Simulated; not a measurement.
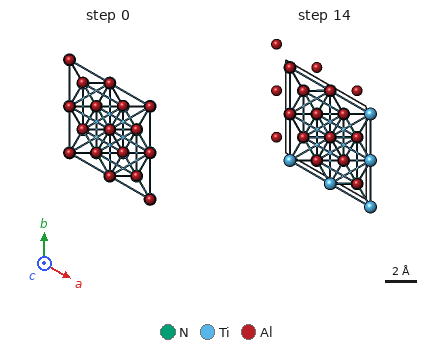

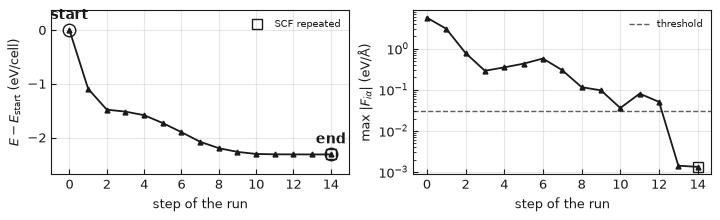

First and last geometry of a relaxation of an interface cell of composition TiAlN, with the history of the run. Style: ball-and-stick. Shown: the 2 × 2 repeat of the cell, outlined in the plane, without the vacuum, along the c axis.

Case: film shifted by (0, 0) in the plane.

Computed with DFT PBE, scalar-relativistic, plane waves, PAW.

The input:
```yaml
crystal:
  lattice:
    - [3.0029763831, 0.0, 0.0]
    - [-1.5014881916, 2.6006538347, 0.0]
    - [0.0, 0.0, 28.4938203886]
  atoms:
    - { symbol: "N", position: [0.3333333333, 0.6666666667, 0.2632149672] }
    - { symbol: Ti, position: [0.6666666667, 0.3333333333, 0.3062404358] }
    - { symbol: "N", position: [0.0, 0.0, 0.3492659045] }
    - { symbol: Ti, position: [0.3333333333, 0.6666666667, 0.3922913731] }
    - { symbol: "N", position: [0.6666666667, 0.3333333333, 0.4353168417] }
    - { symbol: Ti, position: [0.0, 0.0, 0.4783423103] }
    - { symbol: Al, position: [0.0, 0.0, 0.5794168577] }
    - { symbol: Al, position: [0.6619222719, 0.3380777281, 0.6581009452] }
    - { symbol: Al, position: [0.3238445439, 0.6761554561, 0.7367850328] }
basis:
  ecutwfc: 420
kpoints:
  mp_grid: { grid: [12, 12, 1] }
hamiltonian:
  xc: pbe
scf:
  occupations: { method: gaussian, width: 0.1 }
output:
  forces: true
  eigenvalues: true
  populations: true
relax:
  adjacent_minimum: "off"
  f_tol: 0.03
  max_steps: 70
efield:
  axis: 3
  dipole_correction: true
  ramp_width: 0.04
```

Launched with:
```bash
dft run input.yaml --threads 4 --pin off --max-ram 10240MiB --backend cpu --events-out ev --progress --plain --runs-dir out
```

Question: Read the history and describe the run.

Answer: It converged. Al7 moves most relative to the layer's centre: 1.25 Å at 69° to the normal (−c side). By element the largest moves are Al 1.25 Å, N 0.72 Å, Ti 0.61 Å. The cell stays as it was. Near-neighbour distances that change, for instance: N1–Ti2 2.123 → 1.897 Å, Ti2–N3 2.123 → 2.321 Å, Ti2–Ti4 3.003 → 3.191 Å, N3–Ti4 2.123 → 2.073 Å. Among the angles between lasting bonds that change: Ti2–N1–Ti2 90.0° → 104.7°, Ti2–N3–Ti2 90.0° → 80.6°, Ti2–N3–Ti4 180.0° → 171.6°. After 13 accepted moves (14 points after the start) the energy has fallen by 2.313 eV per cell of the calculation. The largest force component goes from 5.7 to 0.0013 eV/Å. 1 step only repeated the SCF at the same geometry.

| step | E − E(0), meV/atom | largest force component, eV/Å | note |
| --- | --- | --- | --- |
| 0 | 0.00 | 5.7067 |  |
| 1 | -121.35 | 3.0632 |  |
| 2 | -164.48 | 0.7874 |  |
| 3 | -168.50 | 0.2902 |  |
| 4 | -175.90 | 0.3517 |  |
| 5 | -192.18 | 0.4324 |  |
| 6 | -211.01 | 0.5775 |  |
| 7 | -230.80 | 0.2996 |  |
| 8 | -244.04 | 0.1160 |  |
| 9 | -251.73 | 0.0970 |  |
| 10 | -255.97 | 0.0360 |  |
| 11 | -256.74 | 0.0807 |  |
| 12 | -256.88 | 0.0509 |  |
| 13 | -256.97 | 0.0014 |  |
| 14 | -256.97 | 0.0013 | same geometry, SCF repeated |

Run time: the PBE relaxation behind this (9 atoms in its input) took 2.3 min of wall time on 4 threads of Arm Neoverse V2, with a peak memory of 0.72 GiB. The host was shared with other jobs. The program was a development build.
